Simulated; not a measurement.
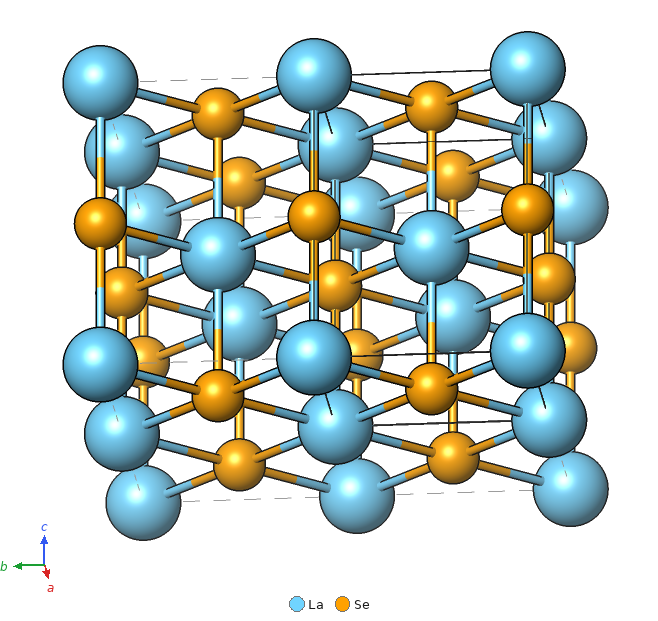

The image is a ball-and-stick drawing of a crystal, viewed from a general direction. A 2×2×1 array of cells is drawn; the conventional unit cell has the solid edges.

Composition: LaSe. The symmetry is that of I4/mmm (No. 139), on a body-centred tetragonal lattice. The cell holds 4 atoms (2 La, 2 Se), Z = 2. La is coordinated by six Se in an octahedral arrangement. Around each Se lie six La in an octahedral arrangement. The bonds build a three-dimensional framework.

The cell started as a structure as deposited in the Crystallography Open Database. The cell was then strained or its atoms displaced on purpose. The program was used for an electronic-structure calculation on it.

The run behind this (2 atoms in its input) took 9.6 s of wall time on one thread of Intel Xeon 6975P-C (Granite Rapids), with a peak memory of 0.39 GiB. The host was shared, and the program was a development build.
